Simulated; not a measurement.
# BaSnO$_{3}$: what the fields show

Input file:

```
crystal:
  lattice:
    - [4.0246295277, 0.0, 0.0]
    - [0.0, 4.0246295277, 0.0]
    - [0.0, 0.0, 4.0246295277]
  atoms:
    - { symbol: Ba, position: [0.5, 0.5, 0.5] }
    - { symbol: Sn, position: [0.0, 0.0, 0.0] }
    - { symbol: O, position: [0.0, 0.0, 0.5] }
    - { symbol: O, position: [0.0, 0.5, 0.0] }
    - { symbol: O, position: [0.5, 0.0, 0.0] }
hamiltonian:
  xc: { exchange: rpw86, correlation: pbe }
  pseudopotentials: { kind: paw }
kpoints:
  mp_grid: { grid: [7, 7, 7] }
scf:
  occupations: { method: fermi_dirac, width: 0.05 }
output:
  forces: true
  stress: true
  eigenvalues: true
  write_density: true
  write_potential: true
  elf: true
  volumetric_format: npy
```

Launched as:

```sh
dft run input.yaml --threads 2 --pin off --max-ram 5120MiB --backend cpu --events-out ev --progress --plain --runs-dir out
```

Below, planes, directions and counts refer to the conventional cell (a = 4.02 Å, b = 4.02 Å, c = 4.02 Å, α = 90.00°, β = 90.00°, γ = 90.00°).

Space group Pm-3m; computed pressure about 26 GPa in this cell.

The calculation used an electronic-structure code, the program Kohn-Sham DFT of a periodic cell, rPW86-PBE, built-in PAW.

In a PAW calculation such maps are meaningful between the atoms, not at the nuclei.

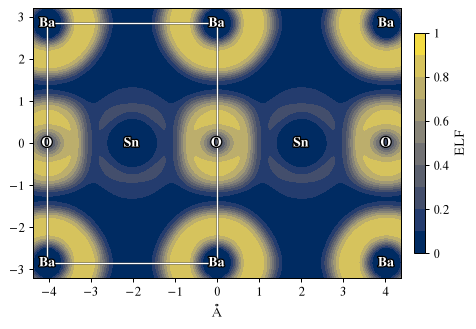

Figure 1. ELF on the (101̄) plane of the conventional cell.

Q: Read the bonding off the picture.

A: Atoms in the plane: Ba, Sn and O. Sn–O (2.01 Å): the ELF peaks at about 0.80 in the valence shell of O, 0.6 Å from its nucleus, and is about 0.20 at the midpoint; no localised pair shows between them. Ba–O (2.85 Å): the ELF is about 0.10 at the midpoint; a largely ionic contact. The features right at Ba lie inside the PAW spheres, where the map follows smoothed inner orbitals and isn't to be read closely.

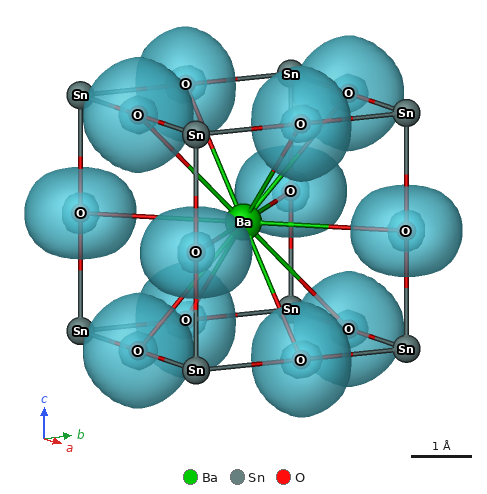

Figure 2. Isosurface of the ELF at 0.65 (cyan), seen at an oblique angle. Only the valence region is drawn (cores and ρ < 0.01 e/Å³ removed). Sticks mark near contacts.

Q: Describe the localisation domains.

A: At this value the surface marks out three regions wrapped around O (the valence shell of each), counted in one cell of 5 atoms. Any copies at cell faces, edges or corners count once.

Q: Does the calculation make it a metal, or give it a gap?

A: It is gapped, with a Kohn–Sham gap of 2.0 eV on the k-point mesh (the band edges may lie off the mesh, which would make the gap smaller).

The rPW86-PBE single point behind this (5 atoms in its input) needed 3.4 s of wall time on 2 threads of Arm Neoverse N1, with a peak memory of 0.36 GiB. The host was shared, so the time is rough. The program was a development build.
